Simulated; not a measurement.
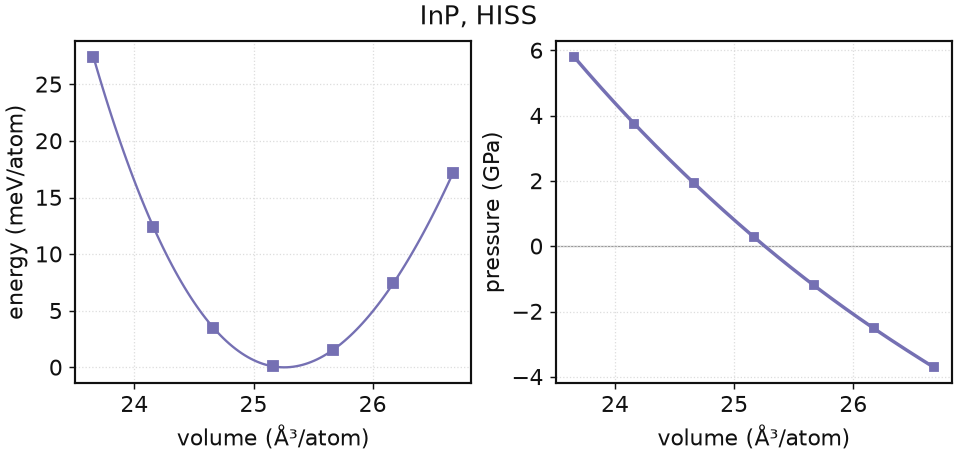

The plot gives the computed energy and pressure against volume for InP, space group F-43m (No. 216).

Cell as given: a = 4.144 Å, b = 4.144 Å, c = 4.144 Å, α = 60.00°, β = 60.00°, γ = 60.00°; 2 atoms.

Computed with an electronic-structure code: plane-wave DFT, no spin polarisation; energies at scaled volumes of the given cell, shape and fractions fixed, counted from the fit's minimum, third-order Birch-Murnaghan fit. Level: HISS.

k mesh 4×4×4; occupations Fermi–Dirac; smearing width 0.05 eV; potentials built-in PAW; wave cutoff 420 eV; density cutoff 1680 eV.

The numbers behind the figure:

```
volume (Å³/atom)  energy (meV/atom)  pressure (GPa)
           23.66              27.42            5.80
           24.16              12.39            3.76
           24.66               3.51            1.93
           25.17               0.09            0.28
           25.67               1.55           -1.20
           26.17               7.42           -2.52
           26.68              17.21           -3.71
```

Note: coarse k mesh.

The HISS equation of state behind this (2 atoms in its input) needed 70 s on 2 threads of Intel Xeon Platinum 8488C (Sapphire Rapids). The host was shared, so the time is rough. The program was a development build.
